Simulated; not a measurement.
The input:

```
crystal:
  lattice:
    - [-1.9849713127, 1.9849713127, 4.7745461318]
    - [1.9849713127, -1.9849713127, 4.7745461318]
    - [1.9849713127, 1.9849713127, -4.7745461318]
  atoms:
    - { symbol: "Y", position: [0.0, 0.0, 0.0] }
    - { symbol: Si, position: [0.3729512311, 0.3729512311, 0.0] }
    - { symbol: Si, position: [0.6270487689, 0.6270487689, 0.0] }
    - { symbol: Ni, position: [0.75, 0.25, 0.5] }
    - { symbol: Ni, position: [0.25, 0.75, 0.5] }
basis:
  ecutwfc: 420
kpoints:
  mp_grid: { grid: [12, 12, 12] }
  band_path:
    path:
      - [[0.0, 0.0, 0.0], [0.0, 0.0, 0.5], [0.25, 0.25, 0.25], [0.0, 0.5, 0.0], [0.0, 0.0, 0.0], [0.5, 0.5, -0.5], [0.29321, 0.70679, -0.29321]]
      - [[-0.29321, 0.29321, 0.29321], [0.0, 0.0, 0.0]]
      - [[0.0, 0.0, 0.5], [-0.08642, 0.08642, 0.5]]
      - [[0.5, 0.5, -0.08642], [0.5, 0.5, -0.5]]
    npoints: 14
hamiltonian:
  xc: pbesol
scf:
  occupations: { method: gaussian, width: 0.1 }
  n_extra_bands: 12
output:
  forces: true
  stress: true
  eigenvalues: true
  populations: true
  dos: { projected: true, de: 0.02, nscf_kmesh: { grid: [18, 18, 18] } }
  bader: true
  write_density: true
  write_potential: true
  elf: true
  volumetric_format: npy
```

Command:
```bash
dft run input.yaml --threads 1 --pin off --max-ram 2560MiB --backend cpu --events-out ev --progress --plain --runs-dir out
```

Predict the main features of the band structure and density of states. The path is Γ–X–P–N–Γ–M–S|S0–Γ|X–R|G–M.

A metal: 3 bands cross the Fermi level along this path. Bands cross the Fermi level on Γ–X, P–N, N–Γ, Γ–M, M–S, S0–Γ and G–M, and not on X–P and X–R. At P the nearest levels lie 0.44 eV below and 2.47 eV above the Fermi level. The density of states at the Fermi level isn't well fixed here: it changes fast, and within 0.3 eV it runs from 2 to 4.8 per eV and cell.

The run has no spin polarisation, so a magnetic state may lie lower.

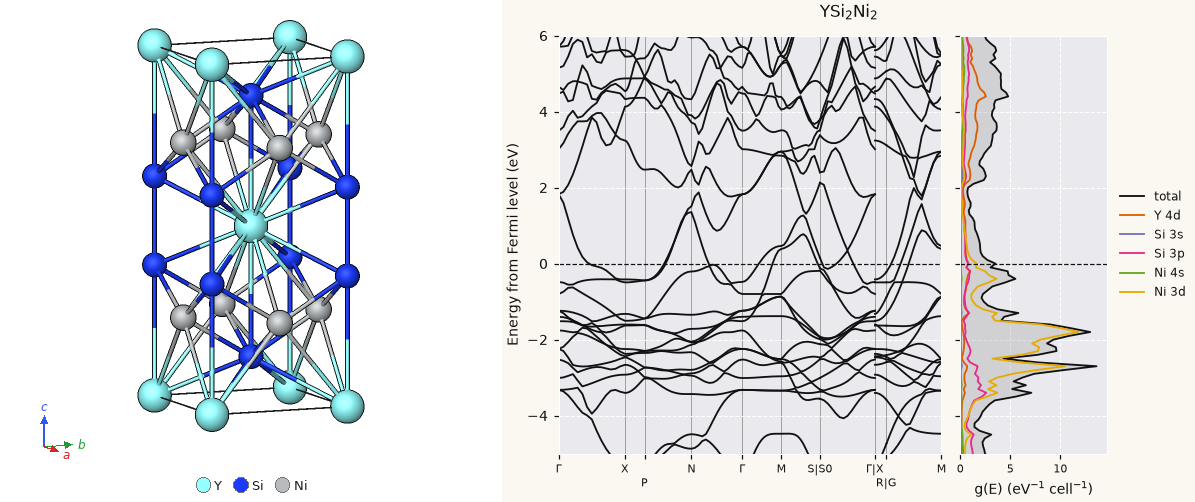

Band structure and density of states, beside the structure. Energies are counted from the Fermi level. The partial curves are projected on Löwdin-orthogonalised atomic shells.

Timing: the PBEsol single point behind this (5 atoms in its input) took 2.8 min of wall time on one thread of Arm Neoverse V1. The host was shared with other jobs. The program was a development build.
